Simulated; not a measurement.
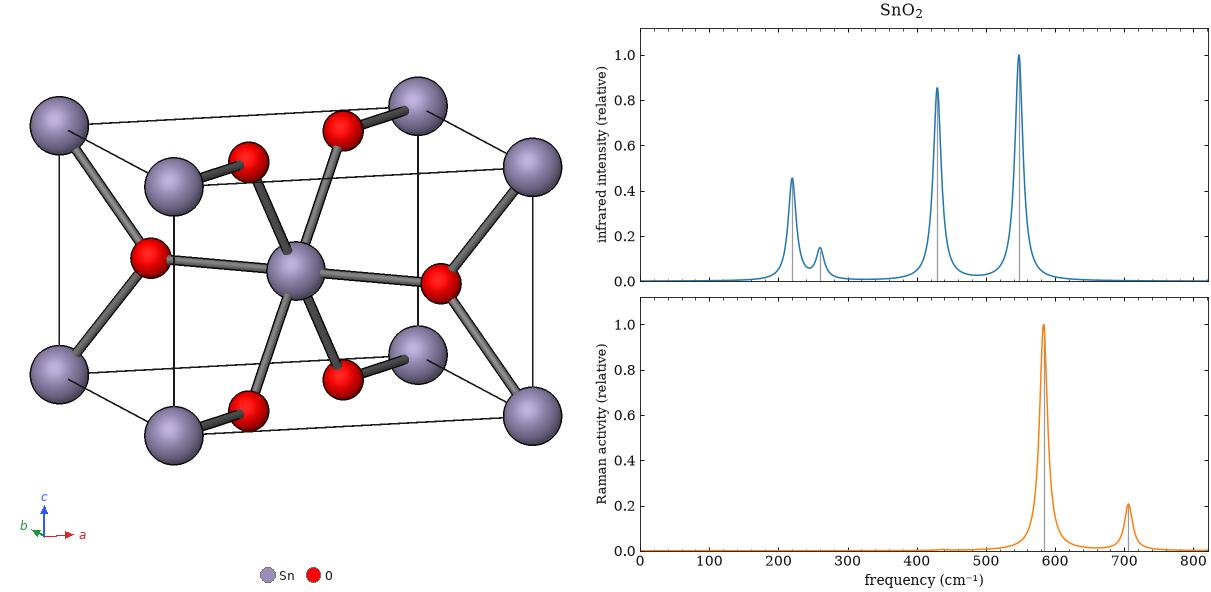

The figure shows the infrared and Raman spectrum of the zone-centre phonons for SnO₂, space group P4_2/mnm (No. 136). Lines are broadened by Lorentzians of 14 cm⁻¹ full width; each panel is scaled to its strongest line. These are zero-field (TO) frequencies; inactive modes don't show. The conventional cell is drawn beside the plot.

Starting cell:
```
CELL_PARAMETERS angstrom
4.82740 0.00000 0.00000
0.00000 4.82740 0.00000
0.00000 0.00000 3.23821
ATOMIC_POSITIONS crystal
Sn 0.00000 0.00000 0.00000
Sn 0.50000 0.50000 0.50000
O 0.30657 0.30657 0.00000
O 0.19343 0.80657 0.50000
O 0.69343 0.69343 0.00000
O 0.80657 0.19343 0.50000
```

Computed with an electronic-structure code: static Raman activity and infrared intensity of zone-centre phonons of an insulator with atoms at rest in the given cell, summed over the level, zero field, imaginary frequencies are negative; plane waves with PAW datasets. Level: PBE, no spin polarisation.

| setting | value |
| --- | --- |
| wave cutoff | 420 eV |
| k mesh | 6×6×8 |
| occupations | fixed |
| pressure | 0 GPa |

Q: Which are the strongest infrared lines?

A: The strongest infrared line is at 547.7 cm⁻¹, followed by 429.6 (86 % of it), 219.9 (45 % of it) and 260.3 (13 % of it).

Q: Which are the strongest Raman lines?

A: The strongest Raman line is at 583.3 cm⁻¹, followed by 706.1 (20 % of it).

Q: Do the two spectra share lines, and what does that say about the symmetry?

A: No mode is active in both spectra, the mutual exclusion of a crystal with an inversion centre.

Keep in mind: a crossing between the sampled k points may be missed; response not fully shown to be converged on the k mesh.

Cost: a run of the PBE phonon calculation behind this needed 12 min on 2 threads of Arm Neoverse V2, with a peak memory of 1.7 GiB. Launch command: `dft run input.yaml --threads 2 --pin off --max-ram 6144MiB --backend cpu --events-out ev --progress --plain --runs-dir out`. The host was shared, so the time is rough. The program was a development build.
